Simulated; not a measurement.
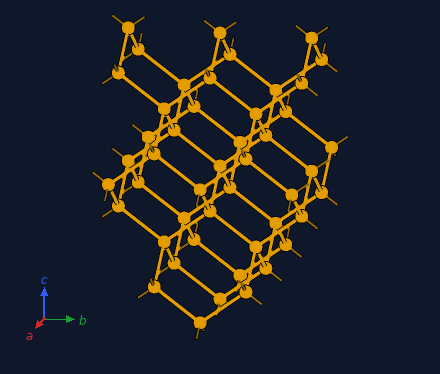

A cut-out of a periodic net derived from a crystal structure. Nodes are coloured by topological kind. Short stubs are edges that leave the cut-out.

Describe the net.

Answer. A uninodal 4-connected, three-periodic net. It is the dia net, known from diamond, zinc blende and cristobalite.

Give point symbol and coordination sequence.

Answer. 6^6, sequence 4, 12, 24, 42, 64, 92.

The net was derived as follows. SiO2 (space group I-42d, No. 122). Coordinates: the geometry relaxed with DFT PBE, scalar-relativistic, plane waves, PAW. Bonds are taken as O–Si below 1.8 Å. The graph is simplified in the usual way: terminal and isolated atoms are pruned, two-connected atoms become edges. Si is a 4-connected node. O becomes part of the edges.

Time and hardware: a run of the PBE cell relaxation behind this (6 atoms in its input) took 17 s (wall time) on one thread of Arm Neoverse V1, with a peak memory of 0.33 GiB. The host was shared with other jobs. The program was a development build.
